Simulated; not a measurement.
A series of calculations on WSe$_{2}$ and related structures

## 1. Relaxation

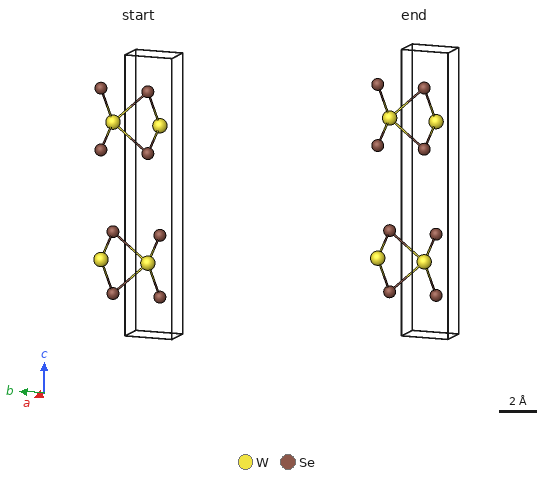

The structure of solid WSe2 (set up in P6_3/mmc) before (left) and after (right) a relaxation, at one scale.

A ball-and-stick model of the cell of the calculation, repeated 1 × 2 × 1 with one cell outlined, seen from a free direction.

Case: volume × 1.03, shape and atoms relaxed.

Theory: DFT PBE, scalar-relativistic, plane waves, PAW.

Input file:
```yaml
crystal:
  lattice:
    - [3.3535746826, 0.0, 0.0]
    - [-1.6767873413, 2.9042808686, 0.0]
    - [0.0, 0.0, 15.4085307508]
  atoms:
    - { symbol: W, position: [0.3333333333, 0.6666666667, 0.25] }
    - { symbol: W, position: [0.6666666667, 0.3333333333, 0.75] }
    - { symbol: Se, position: [0.3333333333, 0.6666666667, 0.6400208772] }
    - { symbol: Se, position: [0.6666666667, 0.3333333333, 0.1400208772] }
    - { symbol: Se, position: [0.3333333333, 0.6666666667, 0.8599791228] }
    - { symbol: Se, position: [0.6666666667, 0.3333333333, 0.3599791228] }
basis:
  ecutwfc: 420
kpoints:
  mp_grid: { grid: [12, 12, 2] }
hamiltonian:
  xc: pbe
scf:
  occupations: { method: gaussian, width: 0.02 }
output:
  forces: true
  stress: true
  eigenvalues: true
relax:
  adjacent_minimum: "off"
  f_tol: 0.01
  max_steps: 30
  cell: { stress_tol: 0.1, fix: [volume] }
```

Run as
```bash
dft run input.yaml --threads 2 --pin off --max-ram 5120MiB --backend cpu --events-out ev --progress --plain --runs-dir out
```

> Summarise the run.

The largest moves relative to the cell, 0.050 Å, are those of Se3, Se4, Se5 and Se6. Se5 goes along −c. W stays in place. The drawn cell changes at constant volume: a = b 3.354 → 3.321 Å (−1.0 %), c 15.409 → 15.709 Å (+1.9 %). Some distances before and after: W1–Se4 2.573 → 2.548 Å. The space group stays P6_3/mmc (No. 194). Over 3 accepted moves (5 points after the start) the energy falls by 42.1 meV per cell of the calculation. The largest force component goes from 0.46 to 0.0058 eV/Å. The pressure goes from −3.06 to −0.02 GPa. The line search rejected the trial step at point 1 of the run, counted from 0. The SCF was repeated once at an unchanged geometry on a basis and grid sized afresh for the cell, which shifted the energy by less than 0.05 meV per cell of the calculation at most.

Limits of the set-up: without a dispersion correction the spacing of layers or molecules that only dispersion holds together is unreliable.

## 2. Relaxation

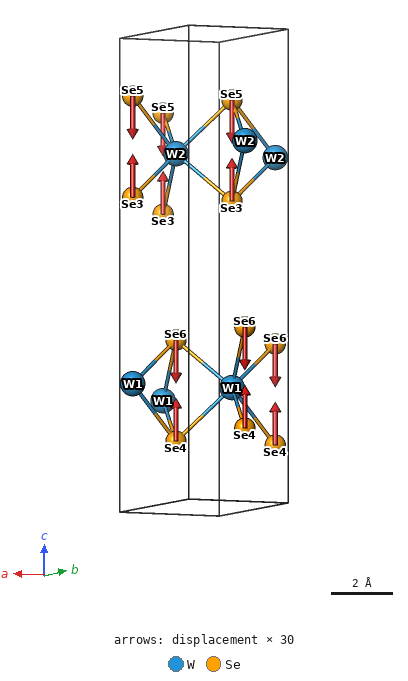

This is a relaxation of crystalline WSe2 (set up in P6_3/mmc). The starting structure is drawn; red arrows show the displacements (the part carried along by the change of the cell is left out), magnified 30 times.

A ball-and-stick model of the cell of the calculation, seen from a free direction.

Case: volume × 1.06, shape and atoms relaxed.

The calculation used DFT PBE, scalar-relativistic, plane waves, PAW. (plane-wave cutoff 420 eV; k-point mesh 12 × 12 × 2; occupations gaussian; smearing width 0.02 eV; no spin polarisation; cell relaxed at fixed volume; force threshold 0.01 eV/Å; at most 30 steps)

Question: What happened in the run?

Answer: After 3 accepted moves (5 points after the start) the energy has fallen by 6.7 meV per atom. The largest force component goes from 0.44 to 0.0053 eV/Å. Pressure: −2.93 GPa at the start and −0.04 GPa at the end. The line search rejected the trial step at point 1 of the run, counted from 0. At 1 point the geometry stayed and the basis and grid were re-selected for the new cell (energy shift of less than 0.05 meV per atom at most each time). The largest moves relative to the cell, 0.049 Å, are those of Se3, Se4, Se5 and Se6. Se5 goes along −c. W stays in place. The drawn cell changes at constant volume: a = b 3.353 → 3.321 Å (−0.9 %), c 15.860 → 16.165 Å (+1.9 %). Near-neighbour distances that change, for instance: W1–Se4 2.572 → 2.548 Å. The space group stays P6_3/mmc (No. 194).

Limits of the set-up: without a dispersion correction the spacing of layers or molecules that only dispersion holds together is unreliable.

## 3. A change

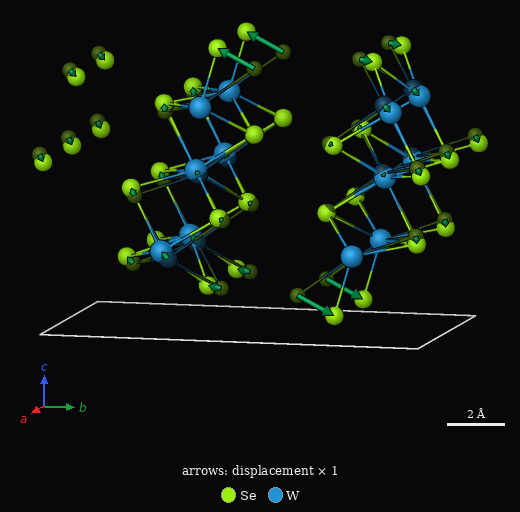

A (1 0 1) slab of WSe2 as cut from the relaxed bulk, drawn pale, and a changed version of it, drawn solid. The green arrows show how the atoms are displaced, at true length. A ball-and-stick model of the 2 × 1 repeat of the cell, outlined in the plane, without the vacuum, seen slightly off an axis.

These are results of an electronic-structure code, DFT PBEsol, scalar-relativistic, plane waves, PAW, not measurements. Settings: plane-wave cutoff 420 eV; occupations gaussian; no spin polarisation. The k-mesh is chosen for each cell (12×12×2, 8×2×1). Smearing widths differ between the runs.

**What was done to the structure, and with what result?**

The atoms of the slab are relaxed at the bulk's in-plane cell. The slab isn't stoichiometric; relaxing it gains 0.461 J/m². The top spacing, between the Se2 and Se planes, goes from 0.58 to 1.11 Å (+90.8 %), the bottom one (Se2 to Se) from 0.58 to 1.11 Å (+90.8 %). The top plane rumples by 0.48 Å. The lattice vectors keep their values. The largest moves relative to the structure's centre, 1.52 Å, are those of Se atoms. Largest moves by element: Se 1.52 Å, W 0.35 Å. Among the bonded contacts that change: Se–W 2.524 → 2.272 to 2.618 Å.

Limits of the set-up: without a dispersion correction the spacing of layers or molecules that only dispersion holds together is unreliable.

Wall-clock times, where recorded: PBE fixed-volume relaxation (2 runs, 6 atoms), 98 s to 1.7 min each; PBEsol single point (20 atoms), 4.3 min; PBEsol relaxation (20 atoms), 50 min. They ran on 2 threads of Intel Xeon at 2.5 GHz (Skylake/Cascade Lake). This isn't a like-for-like benchmark. The hosts were shared, and the program was a development build.
